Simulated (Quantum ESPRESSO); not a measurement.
InP: band-structure run (part 3 of 3)

InP (P6₃mc, 4 atoms in the cell); Kohn-Sham DFT of a periodic cell, r2SCAN, SG15 PBE 1.2, no spin polarisation (Quantum ESPRESSO 7.5); cutoff 952.4 eV, 7×7×4 k-mesh, fermi-dirac of 0.05 eV. The structure derives from a Materials Project entry.

Geometry of the input (Å; fractional positions):
```
4.1681  0.0000  0.0000
-2.0841  3.6097  0.0000
0.0000  0.0000  6.8400
In 0.3333  0.6667  0.0002
In 0.6667  0.3333  0.5002
P  0.3333  0.6667  0.3748
P  0.6667  0.3333  0.8748
```

## Log, continued
```
    -7.1580  -7.1381  -6.9000  -6.8741  -6.8594  -6.8580  -6.7876  -6.7827
    -6.7688  -6.7560  -2.8462  -2.4746   1.2173   1.6592   3.5269   4.6050
     4.7049   5.3964  10.3294  10.6708  11.0987  12.6895  12.8089  13.7257
    14.6147  14.8042

          k = 0.2902 0.5026-0.3095 (  6860 PWs)   bands (ev):

    -7.1461  -7.1461  -6.8776  -6.8776  -6.8694  -6.8694  -6.7817  -6.7817
    -6.7656  -6.7656  -2.6564  -2.6564   1.2704   1.2704   4.0101   4.0101
     5.5673   5.5673   9.8533   9.8533  12.1711  12.1711  12.8808  12.8809
    14.3253  14.3253

          k = 0.2902 0.5026-0.1547 (  6854 PWs)   bands (ev):

    -7.1580  -7.1381  -6.9000  -6.8741  -6.8594  -6.8580  -6.7876  -6.7827
    -6.7688  -6.7560  -2.8462  -2.4746   1.2173   1.6592   3.5269   4.6050
     4.7049   5.3964  10.3294  10.6708  11.0987  12.6895  12.8089  13.7257
    14.6147  14.8042

          k = 0.2902 0.6702 0.0000 (  6854 PWs)   bands (ev):

    -7.1640  -7.1360  -6.9113  -6.8718  -6.8535  -6.8515  -6.7894  -6.7876
    -6.7720  -6.7477  -2.9243  -2.4058   1.3241   1.9588   3.3485   4.1379
     4.9351   4.9619  10.1838  11.2161  11.5149  13.0316  13.4379  13.8684
    14.3403  14.9262

          k = 0.2902 0.6702 0.1547 (  6854 PWs)   bands (ev):

    -7.1580  -7.1381  -6.9000  -6.8741  -6.8594  -6.8580  -6.7876  -6.7827
    -6.7688  -6.7560  -2.8462  -2.4746   1.2173   1.6592   3.5269   4.6050
     4.7049   5.3964  10.3294  10.6708  11.0987  12.6895  12.8089  13.7257
    14.6147  14.8042

          k = 0.2902 0.6702-0.3095 (  6860 PWs)   bands (ev):

    -7.1461  -7.1461  -6.8776  -6.8776  -6.8694  -6.8694  -6.7817  -6.7817
    -6.7656  -6.7656  -2.6564  -2.6564   1.2704   1.2704   4.0101   4.0101
     5.5673   5.5673   9.8533   9.8533  12.1711  12.1711  12.8808  12.8809
    14.3253  14.3253

          k = 0.2902 0.6702-0.1547 (  6854 PWs)   bands (ev):

    -7.1580  -7.1381  -6.9000  -6.8741  -6.8594  -6.8580  -6.7876  -6.7827
    -6.7688  -6.7560  -2.8462  -2.4746   1.2173   1.6592   3.5269   4.6050
     4.7049   5.3964  10.3294  10.6708  11.0987  12.6895  12.8089  13.7257
    14.6147  14.8042

          k = 0.2902-0.3351 0.0000 (  6871 PWs)   bands (ev):

    -7.1706  -7.0999  -6.9081  -6.8968  -6.8574  -6.8532  -6.8015  -6.7848
    -6.7679  -6.7419  -3.5706  -2.3945   1.2129   2.7584   3.5827   4.3091
     5.6378   5.7193  10.1833  10.4610  11.0011  12.2594  12.4164  14.1727
    14.2317  14.6141

          k = 0.2902-0.3351 0.1547 (  6871 PWs)   bands (ev):

    -7.1594  -7.1093  -6.8997  -6.8939  -6.8649  -6.8602  -6.7959  -6.7842
    -6.7648  -6.7482  -3.4363  -2.6181   1.3421   2.3844   4.0678   4.5183
     5.4207   5.8630   9.6112  10.4452  11.3698  11.8192  12.5572  13.3748
    14.3194  14.8648

          k = 0.2902-0.3351-0.3095 (  6850 PWs)   bands (ev):

    -7.1335  -7.1335  -6.8864  -6.8864  -6.8741  -6.8741  -6.7869  -6.7869
    -6.7585  -6.7585  -3.0693  -3.0693   1.7629   1.7629   4.8170   4.8170
     5.3624   5.3624   9.8360   9.8360  11.4443  11.4443  13.1501  13.1501
    14.0487  14.0487

          k = 0.2902-0.3351-0.1547 (  6871 PWs)   bands (ev):

    -7.1594  -7.1093  -6.8997  -6.8939  -6.8649  -6.8602  -6.7959  -6.7842
    -6.7648  -6.7482  -3.4363  -2.6181   1.3421   2.3844   4.0678   4.5183
     5.4207   5.8630   9.6112  10.4452  11.3698  11.8192  12.5572  13.3748
    14.3194  14.8648

          k = 0.2902-0.1675 0.0000 (  6888 PWs)   bands (ev):

    -7.1612  -7.0582  -6.9148  -6.9099  -6.8695  -6.8668  -6.8032  -6.7775
    -6.7753  -6.7417  -4.0832  -2.5942   1.3122   3.5079   3.7879   5.1568
     6.1148   6.4648   9.3974   9.7364  11.5352  12.0058  12.1844  13.8094
    14.4048  14.4681

          k = 0.2902-0.1675 0.1547 (  6866 PWs)   bands (ev):

    -7.1465  -7.0739  -6.9084  -6.9035  -6.8751  -6.8748  -6.7969  -6.7776
    -6.7729  -6.7476  -3.9243  -2.9051   1.6783   3.2216   4.0345   5.3115
     6.0545   6.2217   9.1129   9.8761  11.2247  12.1151  12.6032  13.4328
    14.2639  14.5720

          k = 0.2902-0.1675-0.3095 (  6886 PWs)   bands (ev):

    -7.1106  -7.1106  -6.8926  -6.8926  -6.8886  -6.8886  -6.7855  -6.7855
    -6.7610  -6.7610  -3.4816  -3.4816   2.4274   2.4274   5.0993   5.0993
     5.7254   5.7254   9.5787   9.5787  11.3753  11.3753  13.5668  13.5668
    13.6676  13.6677

          k = 0.2902-0.1675-0.1547 (  6866 PWs)   bands (ev):

    -7.1465  -7.0739  -6.9084  -6.9035  -6.8751  -6.8748  -6.7969  -6.7776
    -6.7729  -6.7476  -3.9243  -2.9051   1.6783   3.2216   4.0345   5.3115
     6.0545   6.2217   9.1129   9.8761  11.2247  12.1151  12.6032  13.4328
    14.2639  14.5720

          k = 0.2902-0.0000 0.0000 (  6875 PWs)   bands (ev):

    -7.1515  -7.0364  -6.9182  -6.9166  -6.8786  -6.8778  -6.7965  -6.7866
    -6.7667  -6.7465  -4.2724  -2.6947   1.3424   3.9699   4.1877   5.0600
     6.3551   6.3862   9.8066  10.2252  11.0304  11.7045  12.4316  12.8639
    13.9758  14.6050

          k = 0.2902-0.0000 0.1547 (  6888 PWs)   bands (ev):

    -7.1354  -7.0544  -6.9134  -6.9111  -6.8837  -6.8822  -6.7914  -6.7839
    -6.7678  -6.7524  -4.1059  -3.0302   1.8222   3.7155   4.2947   5.1828
     6.1028   6.2161   9.6868  10.3306  11.3726  11.7957  12.1138  12.6305
    14.0546  14.2665

          k = 0.2902-0.0000-0.3095 (  6882 PWs)   bands (ev):

    -7.0958  -7.0958  -6.9040  -6.9040  -6.8908  -6.8908  -6.7835  -6.7835
    -6.7641  -6.7641  -3.6412  -3.6412   2.7820   2.7820   5.2146   5.2146
     5.6064   5.6064  10.3036  10.3036  11.2945  11.2945  12.5857  12.5857
    13.5907  13.5907

          k = 0.2902-0.0000-0.1547 (  6888 PWs)   bands (ev):

    -7.1354  -7.0544  -6.9134  -6.9111  -6.8837  -6.8822  -6.7914  -6.7839
    -6.7678  -6.7524  -4.1059  -3.0302   1.8222   3.7155   4.2947   5.1828
     6.1028   6.2161   9.6868  10.3306  11.3726  11.7957  12.1138  12.6305
    14.0546  14.2665

          k = 0.4353 0.2513 0.0000 (  6872 PWs)   bands (ev):

    -7.1821  -7.1154  -6.9012  -6.8998  -6.8479  -6.8409  -6.8120  -6.7852
    -6.7627  -6.7341  -3.3391  -2.3986   1.0842   2.2554   3.5050   4.7793
     5.3189   6.1382   9.1964   9.8063  11.1858  12.2469  12.7026  13.7194
    14.9281  16.3837

          k = 0.4353 0.2513 0.1547 (  6850 PWs)   bands (ev):

    -7.1714  -7.1244  -6.8968  -6.8910  -6.8571  -6.8540  -6.8031  -6.7813
    -6.7600  -6.7400  -3.2232  -2.5602   1.0948   1.9041   4.0827   4.9394
     5.6155   5.8843   8.9962   9.3992  11.2269  11.7856  12.7749  13.5199
    15.4527  15.7096

          k = 0.4353 0.2513-0.3095 (  6872 PWs)   bands (ev):

    -7.1470  -7.1470  -6.8820  -6.8820  -6.8711  -6.8711  -6.7867  -6.7867
    -6.7517  -6.7517  -2.9149  -2.9149   1.3619   1.3619   5.2227   5.2227
     5.3682   5.3682   9.1069   9.1069  10.8348  10.8348  14.0892  14.0892
    14.7829  14.7829

          k = 0.4353 0.2513-0.1547 (  6850 PWs)   bands (ev):

    -7.1714  -7.1244  -6.8968  -6.8910  -6.8571  -6.8540  -6.8031  -6.7813
    -6.7600  -6.7400  -3.2232  -2.5602   1.0948   1.9041   4.0827   4.9394
     5.6155   5.8843   8.9962   9.3992  11.2269  11.7856  12.7749  13.5199
    15.4527  15.7096

          k = 0.4353 0.4189 0.0000 (  6866 PWs)   bands (ev):

    -7.1764  -7.1284  -6.9057  -6.8882  -6.8497  -6.8407  -6.8059  -6.7829
    -6.7662  -6.7389  -3.0426  -2.4149   1.1752   1.9678   3.5719   4.2821
     5.0620   5.4806  10.1724  10.4929  10.6973  12.5334  12.9762  13.9329
    14.7945  16.0285

          k = 0.4353 0.4189 0.1547 (  6855 PWs)   bands (ev):

    -7.1679  -7.1340  -6.8955  -6.8860  -6.8586  -6.8516  -6.7986  -6.7795
    -6.7637  -6.7454  -2.9539  -2.5050   1.0928   1.6491   3.9509   4.6473
     5.1489   5.4972   9.6548  10.1998  11.4571  11.6661  12.1901  14.3516
    14.9135  15.6025

          k = 0.4353 0.4189-0.3095 (  6852 PWs)   bands (ev):

    -7.1495  -7.1495  -6.8780  -6.8780  -6.8707  -6.8707  -6.7849  -6.7849
    -6.7563  -6.7563  -2.7312  -2.7312   1.2069   1.2069   4.5516   4.5516
     5.5005   5.5005   9.5314   9.5314  11.2821  11.2821  13.1724  13.1724
    15.2060  15.2060

          k = 0.4353 0.4189-0.1547 (  6855 PWs)   bands (ev):

    -7.1679  -7.1340  -6.8955  -6.8860  -6.8586  -6.8516  -6.7986  -6.7795
    -6.7637  -6.7454  -2.9539  -2.5050   1.0928   1.6491   3.9509   4.6473
     5.1489   5.4972   9.6548  10.1998  11.4571  11.6661  12.1901  14.3516
    14.9135  15.6025

          k = 0.4353 0.5864 0.0000 (  6854 PWs)   bands (ev):

    -7.1640  -7.1360  -6.9113  -6.8718  -6.8535  -6.8515  -6.7894  -6.7876
    -6.7720  -6.7477  -2.9243  -2.4058   1.3241   1.9588   3.3485   4.1379
     4.9351   4.9619  10.1838  11.2161  11.5149  13.0316  13.4379  13.8684
    14.3403  14.9262

          k = 0.4353 0.5864 0.1547 (  6854 PWs)   bands (ev):

    -7.1580  -7.1381  -6.9000  -6.8741  -6.8594  -6.8580  -6.7876  -6.7827
    -6.7688  -6.7560  -2.8462  -2.4746   1.2173   1.6592   3.5269   4.6050
     4.7049   5.3964  10.3294  10.6708  11.0987  12.6895  12.8089  13.7257
    14.6147  14.8042

          k = 0.4353 0.5864-0.3095 (  6860 PWs)   bands (ev):

    -7.1461  -7.1461  -6.8776  -6.8776  -6.8694  -6.8694  -6.7817  -6.7817
    -6.7656  -6.7656  -2.6564  -2.6564   1.2704   1.2704   4.0101   4.0101
     5.5673   5.5673   9.8533   9.8533  12.1711  12.1711  12.8808  12.8809
    14.3253  14.3253

          k = 0.4353 0.5864-0.1547 (  6854 PWs)   bands (ev):

    -7.1580  -7.1381  -6.9000  -6.8741  -6.8594  -6.8580  -6.7876  -6.7827
    -6.7688  -6.7560  -2.8462  -2.4746   1.2173   1.6592   3.5269   4.6050
     4.7049   5.3964  10.3294  10.6708  11.0987  12.6895  12.8089  13.7257
    14.6147  14.8042

          k = 0.4353 0.7539 0.0000 (  6866 PWs)   bands (ev):

    -7.1764  -7.1284  -6.9057  -6.8882  -6.8497  -6.8407  -6.8059  -6.7829
    -6.7662  -6.7389  -3.0426  -2.4149   1.1752   1.9678   3.5719   4.2821
     5.0620   5.4806  10.1724  10.4929  10.6973  12.5334  12.9762  13.9329
    14.7945  16.0285

          k = 0.4353 0.7539 0.1547 (  6855 PWs)   bands (ev):

    -7.1679  -7.1340  -6.8955  -6.8860  -6.8586  -6.8516  -6.7986  -6.7795
    -6.7637  -6.7454  -2.9539  -2.5050   1.0928   1.6491   3.9509   4.6473
     5.1489   5.4972   9.6548  10.1998  11.4571  11.6661  12.1901  14.3516
    14.9135  15.6025

          k = 0.4353 0.7539-0.3095 (  6852 PWs)   bands (ev):

    -7.1495  -7.1495  -6.8780  -6.8780  -6.8707  -6.8707  -6.7849  -6.7849
    -6.7563  -6.7563  -2.7312  -2.7312   1.2069   1.2069   4.5516   4.5516
     5.5005   5.5005   9.5314   9.5314  11.2821  11.2821  13.1724  13.1724
    15.2060  15.2060

          k = 0.4353 0.7539-0.1547 (  6855 PWs)   bands (ev):

    -7.1679  -7.1340  -6.8955  -6.8860  -6.8586  -6.8516  -6.7986  -6.7795
    -6.7637  -6.7454  -2.9539  -2.5050   1.0928   1.6491   3.9509   4.6473
     5.1489   5.4972   9.6548  10.1998  11.4571  11.6661  12.1901  14.3516
    14.9135  15.6025

          k = 0.4353-0.2513 0.0000 (  6872 PWs)   bands (ev):

    -7.1821  -7.1154  -6.9012  -6.8998  -6.8479  -6.8409  -6.8120  -6.7852
    -6.7627  -6.7341  -3.3391  -2.3986   1.0842   2.2554   3.5050   4.7793
     5.3189   6.1382   9.1964   9.8063  11.1858  12.2469  12.7026  13.7194
    14.9281  16.3836

          k = 0.4353-0.2513 0.1547 (  6850 PWs)   bands (ev):

    -7.1714  -7.1244  -6.8968  -6.8910  -6.8571  -6.8540  -6.8031  -6.7813
    -6.7600  -6.7400  -3.2232  -2.5602   1.0948   1.9041   4.0827   4.9394
     5.6155   5.8843   8.9962   9.3992  11.2269  11.7856  12.7749  13.5199
    15.4527  15.7096

          k = 0.4353-0.2513-0.3095 (  6872 PWs)   bands (ev):

    -7.1470  -7.1470  -6.8820  -6.8820  -6.8711  -6.8711  -6.7867  -6.7867
    -6.7517  -6.7517  -2.9149  -2.9149   1.3619   1.3619   5.2227   5.2227
     5.3682   5.3682   9.1069   9.1069  10.8348  10.8348  14.0892  14.0892
    14.7829  14.7829

          k = 0.4353-0.2513-0.1547 (  6850 PWs)   bands (ev):

    -7.1714  -7.1244  -6.8968  -6.8910  -6.8571  -6.8540  -6.8031  -6.7813
    -6.7600  -6.7400  -3.2232  -2.5602   1.0948   1.9041   4.0827   4.9394
     5.6155   5.8843   8.9962   9.3992  11.2269  11.7856  12.7749  13.5199
    15.4527  15.7096

          k = 0.4353-0.0838 0.0000 (  6871 PWs)   bands (ev):

    -7.1706  -7.0999  -6.9081  -6.8968  -6.8574  -6.8532  -6.8015  -6.7848
    -6.7679  -6.7419  -3.5706  -2.3945   1.2129   2.7584   3.5827   4.3091
     5.6378   5.7193  10.1833  10.4610  11.0011  12.2594  12.4164  14.1727
    14.2317  14.6141

          k = 0.4353-0.0838 0.1547 (  6871 PWs)   bands (ev):

    -7.1594  -7.1093  -6.8997  -6.8939  -6.8649  -6.8602  -6.7959  -6.7842
    -6.7648  -6.7482  -3.4363  -2.6181   1.3421   2.3844   4.0678   4.5183
     5.4207   5.8630   9.6112  10.4452  11.3698  11.8192  12.5572  13.3748
    14.3194  14.8648

          k = 0.4353-0.0838-0.3095 (  6850 PWs)   bands (ev):

    -7.1335  -7.1335  -6.8864  -6.8864  -6.8741  -6.8741  -6.7869  -6.7869
    -6.7585  -6.7585  -3.0693  -3.0693   1.7629   1.7629   4.8170   4.8170
     5.3624   5.3624   9.8360   9.8360  11.4443  11.4443  13.1501  13.1501
    14.0487  14.0487

          k = 0.4353-0.0838-0.1547 (  6871 PWs)   bands (ev):

    -7.1594  -7.1093  -6.8997  -6.8939  -6.8649  -6.8602  -6.7959  -6.7842
    -6.7648  -6.7482  -3.4363  -2.6181   1.3421   2.3844   4.0678   4.5183
     5.4207   5.8630   9.6112  10.4452  11.3698  11.8192  12.5572  13.3748
    14.3194  14.8648

          k = 0.4353 0.0838 0.0000 (  6871 PWs)   bands (ev):

    -7.1706  -7.0999  -6.9081  -6.8968  -6.8574  -6.8532  -6.8015  -6.7848
    -6.7679  -6.7419  -3.5706  -2.3945   1.2129   2.7584   3.5827   4.3091
     5.6378   5.7193  10.1833  10.4610  11.0011  12.2594  12.4164  14.1727
    14.2317  14.6141

          k = 0.4353 0.0838 0.1547 (  6871 PWs)   bands (ev):

    -7.1594  -7.1093  -6.8997  -6.8939  -6.8649  -6.8602  -6.7959  -6.7842
    -6.7648  -6.7482  -3.4363  -2.6181   1.3421   2.3844   4.0678   4.5183
     5.4207   5.8630   9.6112  10.4452  11.3698  11.8192  12.5572  13.3748
    14.3194  14.8648

          k = 0.4353 0.0838-0.3095 (  6850 PWs)   bands (ev):

    -7.1335  -7.1335  -6.8864  -6.8864  -6.8741  -6.8741  -6.7869  -6.7869
    -6.7585  -6.7585  -3.0693  -3.0693   1.7629   1.7629   4.8170   4.8170
     5.3624   5.3624   9.8360   9.8360  11.4443  11.4443  13.1501  13.1501
    14.0487  14.0487

          k = 0.4353 0.0838-0.1547 (  6871 PWs)   bands (ev):

    -7.1594  -7.1093  -6.8997  -6.8939  -6.8649  -6.8602  -6.7959  -6.7842
    -6.7648  -6.7482  -3.4363  -2.6181   1.3421   2.3844   4.0678   4.5183
     5.4207   5.8630   9.6112  10.4452  11.3698  11.8192  12.5572  13.3748
    14.3194  14.8648

     the Fermi energy is     7.5199 ev

!    total energy              =    -234.05514476 Ry
     estimated scf accuracy    <          3.4E-09 Ry
     smearing contrib. (-TS)   =      -0.00000089 Ry
     internal energy E=F+TS    =    -234.05514387 Ry

     The total energy is F=E-TS. E is the sum of the following terms:
     one-electron contribution =     -84.08301613 Ry
     hartree contribution      =      61.10047452 Ry
     xc contribution           =     -33.12569906 Ry
     ewald contribution        =    -177.94690321 Ry

     convergence has been achieved in  10 iterations

     Forces acting on atoms (cartesian axes, Ry/au):

     atom    1 type  1   force =    -0.00000028    0.00000015   -0.00016579
     atom    2 type  1   force =    -0.00000006   -0.00000046   -0.00014140
     atom    3 type  2   force =     0.00000018    0.00000013    0.00015128
     atom    4 type  2   force =     0.00000016    0.00000018    0.00015591

     Total force =     0.000308     Total SCF correction =     0.000020

     Computing stress (Cartesian axis) and pressure

          total   stress  (Ry/bohr**3)                   (kbar)     P=      -12.86
  -0.00009188   0.00000000  -0.00000000          -13.52        0.00       -0.00
   0.00000000  -0.00009188   0.00000000            0.00      -13.52        0.00
  -0.00000000   0.00000000  -0.00007840           -0.00        0.00      -11.53

=------------------------------------------------------------------------------=
   JOB DONE.
=------------------------------------------------------------------------------=
```

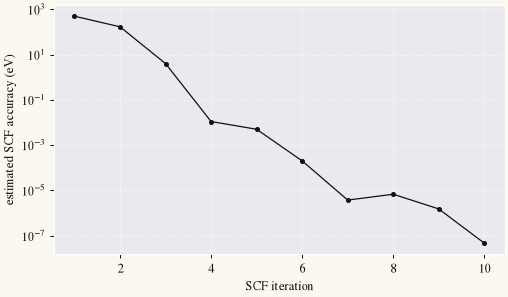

**Figure 1.** Convergence of the self-consistent field: estimated SCF accuracy against the iteration. The field takes 10 iterations in all.

## Results in brief

| quantity | value |
| --- | --- |
| outcome | converged |
| space group (tolerance 0.01 Å) | P6₃mc (186) |
| electrons treated | 36 |
| free energy | −3184.4825 eV |
| Fermi energy of the self-consistent step | 7.520 eV |
| gap on the k-point mesh | 0.69 eV |
| gap on the band path | 0.69 eV |
| pressure | −1.29 GPa |
| largest force (length of the vector) | 0.004 eV/Å |
| wall time | 13 min (CPU time 26 min) |
| peak memory | 0.54 GiB |

Further notes kept with the run: potentials made for another functional. Points of doubt noted for this run: potentials made for another functional.

Hardware used: 2 MPI ranks of Arm Neoverse V2. The host was shared with other jobs.
